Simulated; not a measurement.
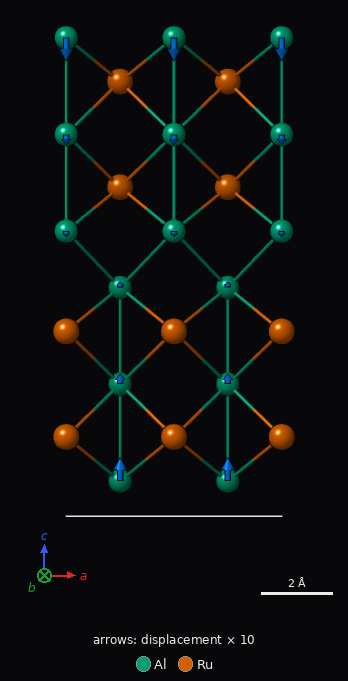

A (0 0 1) slab of Al$_{3}$Ru$_{2}$ as cut from the relaxed bulk. The blue arrows show how the atoms are displaced, magnified 10 times. Style: ball-and-stick. Shown: the 2 × 2 repeat of the cell, outlined in the plane, without the vacuum, along the b axis.

All numbers below come from an electronic-structure code, DFT PBEsol, scalar-relativistic, plane waves, PAW. Set-up: plane-wave cutoff 420 eV; occupations gaussian; smearing width 0.1 eV; no spin polarisation. The k-mesh is chosen for each cell (11×11×5, 11×11×1).

Q: Describe the change and its computed effect.

A: The atoms of the slab are relaxed at the bulk's in-plane cell. The surface energy (mean of the two faces) falls from 1.46 to 1.42 J/m². The top spacing, between the Al and Ru planes, goes from 1.26 to 1.18 Å (−6.2 %), the bottom one (Al to Ru) from 1.26 to 1.18 Å (−6.2 %). The cell stays as it was. The largest moves relative to the layer's centre, 0.070 Å, are those of Al atoms. Largest moves by element: Al 0.070 Å, Ru 0.009 Å. Among the bonded contacts that change: Al–Al 2.761 → 2.723 to 2.747 Å, Al–Ru 2.510 → 2.472 to 2.514 Å, Al–Ru 2.644 → 2.631 to 2.667 Å, Al–Al 2.701 → 2.681 Å.

Wall-clock times, where recorded: PBEsol single point (2 runs, 5 to 10 atoms), 18 to 23 s each; PBEsol relaxation (10 atoms), 69 s. They ran on one thread of Intel Xeon 6975P-C (Granite Rapids) or Intel Xeon at 2.5 GHz (Skylake/Cascade Lake). The times give a sense of scale, and aren't a controlled comparison. The hosts were shared with other jobs. The program was a development build.
